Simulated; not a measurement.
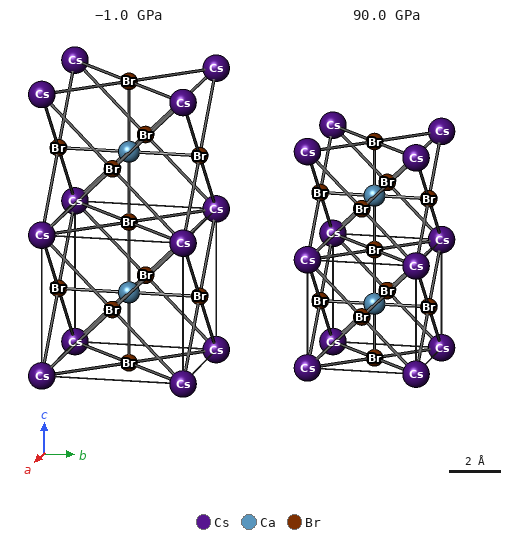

A crystal of CsCaBr3 (set up in Pm-3m), relaxed (cell and atoms) at several target pressures. The picture shows the first and the last member. A ball-and-stick model of the cell of the calculation, repeated 1 × 1 × 2 with one cell outlined, seen slightly off an axis.

Computed with an electronic-structure code: DFT r2SCAN, scalar-relativistic, plane waves, PAW. Settings: plane-wave cutoff 500 eV; k-point mesh 4 × 4 × 4 at −1.0 to 12.0, 6 × 6 × 6 at 25.0 to 90.0 GPa; occupations gaussian; smearing width 0.02 eV; no spin polarisation; cell and atoms relaxed; force threshold 0.008 eV/Å.

| pressure (GPa) | volume (Å³/atom) | a (Å) | band gap (eV) |
| --- | --- | --- | --- |
| −1.0 | 39.044 | 5.801 | 5.05 |
| 0.0 | 37.208 | 5.709 | 5.20 |
| 1.0 | 35.699 | 5.630 | 5.29 |
| 4.0 | 32.632 | 5.464 | 5.22 |
| 12.0 | 28.144 | 5.201 | 4.99 |
| 25.0 | 24.437 | 4.962 | 4.61 |
| 50.0 | ? | ? | ? |
| 90.0 | 17.730 | 4.459 | 2.42 |

**One row is withheld. What does the calculation give there?**

Murnaghan's form V = V₀(1 + B′P/B₀)^(−1/B′), with V₀ = 37.208 Å³ from the row at zero pressure, fits the other rows with B₀ = 24.4 GPa and B′ = 3.63 (largest miss 0.171 Å³). At 50.0 GPa it gives 37.208 × (1 + 3.63 × 50.0/24.4)^(−1/3.63) = 20.676 Å³ per atom. The calculation gives 20.768 Å³/atom (a = 4.700 Å). The estimate is 0.092 Å³/atom too low. For the gap a parabola through the rows 12.0, 25.0, 90.0 gives 3.82 eV, and the calculation 3.70 eV (semilocal gaps, lower than measured ones as a rule). From the first member to the last: Br–Br 4.102 → 3.153 Å, Br–Cs 4.102 → 3.153 Å, Br–Ca 2.901 → 2.229 Å.

The whole series:

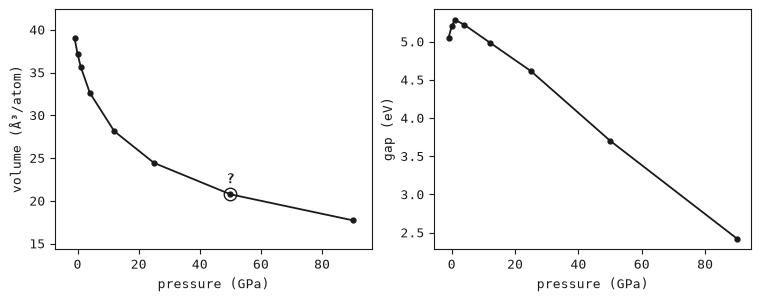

Run times: 8 of the runs behind this (inputs of 5 atoms) needed 18 to 48 s of wall time each (median 31 s), on one thread of Arm Neoverse V2. For example: r2SCAN cell relaxation, 18 s. Launch command: `dft run input.yaml --threads 1 --pin off --max-ram 2560MiB --backend cpu --events-out ev --progress --plain --runs-dir out`. The hosts were shared, and the program was a development build.
